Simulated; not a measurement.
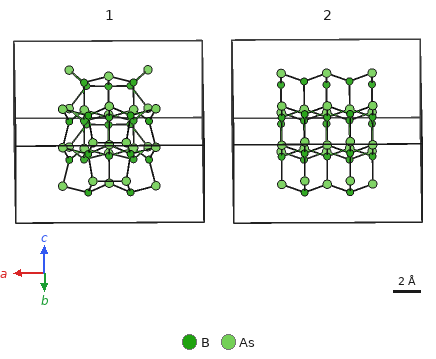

Two geometries of a wire of composition BAs, drawn at one scale. One is the start of a relaxation, the other its converged end. The picture is a ball-and-stick view of the 2 repeat of the cell, with the vacuum cut short (origin shifted), seen from a free direction.

Method: DFT PBE, scalar-relativistic, plane waves, PAW. (plane-wave cutoff 420 eV; k-point mesh 1 × 1 × 10; occupations gaussian; smearing width 0.05 eV; collinear spin; cell relaxed at fixed a, b, alpha, beta, gamma; force threshold 0.02 eV/Å; at most 45 steps)

Which of the two is the end point?

Structure 1 is the relaxed one. Case: wire along [1 1 0], 20 atoms a period. The largest moves relative to the centre of the atoms, 1.75 Å, are those of B atoms. By element the largest moves are B 1.75 Å, As 0.82 Å. Along the periodic axis the drawn cell goes c 6.801 → 6.683 Å (−1.7 %). Some distances before and after: B–B 3.400 → 1.649 Å, As–B 3.987 → 2.735 Å, As–As 3.400 → 2.496 Å, As–As 3.400 → 3.085 Å. New near contacts form, among them: As–As (3.40 → 2.50 Å), B–B (3.40 → 1.65 Å). Among the angles between lasting bonds that change: B–As–B 109.5° → 83.5°, B–As–B 109.5° → 90.3°, B–As–B 109.5° → 127.0°. After 17 accepted moves (20 points after the start) the energy has fallen by 7.622 eV per cell of the calculation. The largest force component goes from 2 to 0.015 eV/Å. The line search rejected the trial steps at points 13, 16 of the run, counted from 0. At 1 point the geometry stayed and the basis and grid were re-selected for the new cell (energy shift of 2.7 meV per cell of the calculation at most each time). The program noted that the starting moments weren't kept. The run may lie on a higher electronic state than the lowest, so the end point isn't shown to be the ground-state structure.

Cost: the PBE cell relaxation behind this (20 atoms in its input) took 30 min of wall time on 4 threads of Intel Xeon Platinum 8259CL (Skylake/Cascade Lake), with a peak memory of 3.8 GiB. Command: `dft run input.yaml --threads 4 --pin off --max-ram 11264MiB --backend cpu --events-out ev --progress --plain --runs-dir out`. The host was shared with other jobs. The program was a development build.
